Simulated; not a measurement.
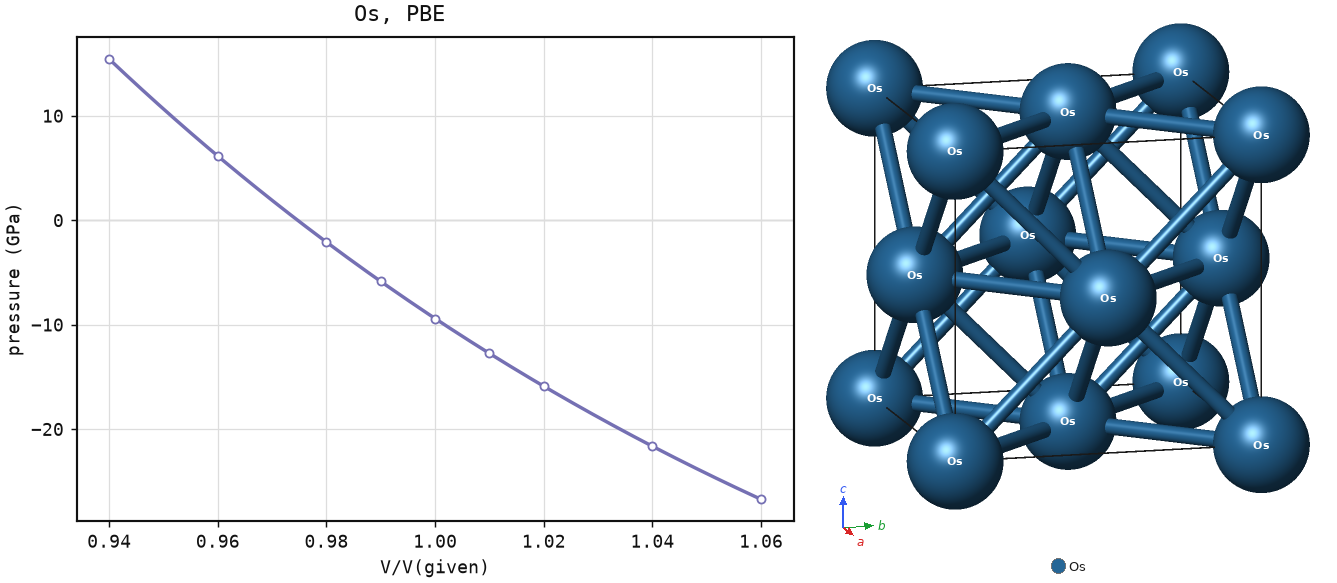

Plotted: pressure against V/V(given) for Os, space group Fm-3m (No. 225). The conventional cell is drawn beside the plot.

Starting cell:
```yaml
crystal:
  lattice:
    - [0.00000, 1.94500, 1.94500]
    - [1.94500, 0.00000, 1.94500]
    - [1.94500, 1.94500, 0.00000]
  atoms:
    - { symbol: Os, position: [0.00000, 0.00000, 0.00000] }
```

Calculation: periodic Kohn-Sham DFT of a crystal at fixed atoms, scaled to the stated factor times the given cell; pressure positive in compression. Level: PBE.

- method: frozen-core PAW
- relativity: scalar
- k mesh: 14×14×14
- occupations: Fermi–Dirac
- smearing width: 0.05 eV
- wave cutoff: 420 eV
- PAW set: soft_2

V(given) is 14.72 Å³/atom.

Read off the course of the pressure.

Answer. It falls from 15.4 GPa at V/V(given) 0.94 to −26.7 GPa at 1.06, and changes sign near 0.97.

What does the calculation give for the volume at zero pressure from a fit of the pressures?

Answer. 14.3 Å³/atom.

What does the calculation give for the bulk modulus from that fit?

Answer. 391 GPa.

Caveats: no spin-orbit coupling on heavy atoms.

Timing: 9 timed runs behind this needed 2.6 to 6.7 s of wall time each (median 2.7 s), on one thread of Arm Neoverse V1. Launch command: `dft run input.yaml --threads 1 --pin off --max-ram 3072MiB --backend cpu --events-out ev --progress --plain --runs-dir out`. The hosts were shared with other jobs. The program was a development build.
